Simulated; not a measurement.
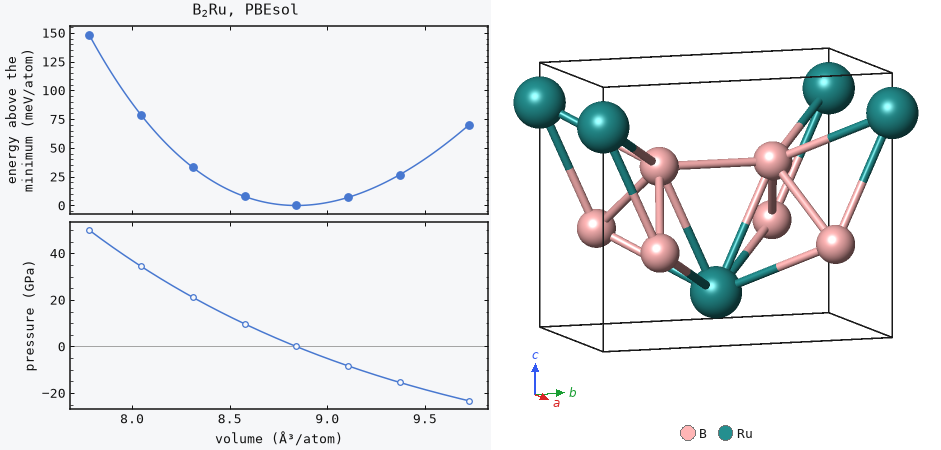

Caption: Energy above the minimum and pressure against volume for B₂Ru, space group Pmmn (No. 59). The conventional cell is drawn beside the plot.

A third-order Birch–Murnaghan fit gives V0 = 8.84 Å³/atom, B0 = 299 GPa and B′ = 4.2. The energy above the minimum is 148.3 meV/atom at volume 7.780 Å³/atom and 70.0 meV/atom at 9.726 Å³/atom; the lowest computed point is at volume 8.841 Å³/atom (0.0 meV/atom), and no other minimum shows. The pressure falls from 49.98 GPa at volume 7.780 Å³/atom to −23.34 GPa at 9.726 Å³/atom, and changes sign near 8.84 Å³/atom. The solid is metallic at every point.

Computed with an electronic-structure code: third-order Birch-Murnaghan fit to density functional energies at scaled volumes of the given relaxed cell, shape and atoms relaxed at each volume (as far as symmetry leaves them free); energies count from the fitted minimum; plane waves with PAW datasets, Γ-centred k mesh. Level: PBEsol, no spin polarisation.

- wave cutoff: 420 eV
- k mesh: 12×8×10
- occupations: Gaussian
- smearing width: 0.1 eV

Cell as given: a = 2.852 Å, b = 4.623 Å, c = 4.023 Å, α = 90.00°, β = 90.00°, γ = 90.00°; 6 atoms.

One of the inputs:
```
crystal:
  lattice:
    - [2.865, 0.0, 0.0]
    - [0.0, 4.645, 0.0]
    - [0.0, 0.0, 4.045]
  atoms:
    - { symbol: B, position: [0.0, 0.809, 0.361] }
    - { symbol: B, position: [0.0, 0.191, 0.361] }
    - { symbol: B, position: [0.5, 0.309, 0.639] }
    - { symbol: B, position: [0.5, 0.691, 0.639] }
    - { symbol: Ru, position: [0.0, 0.0, 0.8492] }
    - { symbol: Ru, position: [0.5, 0.5, 0.1508] }
basis:
  ecutwfc: 420
kpoints:
  mp_grid: { grid: [12, 8, 10] }
hamiltonian:
  xc: pbesol
scf:
  occupations: { method: gaussian, width: 0.1 }
output:
  forces: true
  stress: true
  eigenvalues: true
relax:
  adjacent_minimum: "off"
  f_tol: 0.005
  max_steps: 80
  cell: { stress_tol: 0.05 }
```

Command:
```bash
dft run input.yaml --threads 2 --pin off --max-ram 5120MiB --backend cpu --events-out ev --progress --plain --runs-dir out
```

Timing: 7 of the runs behind this (PBEsol fixed-volume relaxation; inputs of 6 atoms) needed 34 to 47 s of wall time each (median 40 s), on 2 threads of Intel Xeon Platinum 8375C (Ice Lake). The hosts were shared, and the program was a development build.
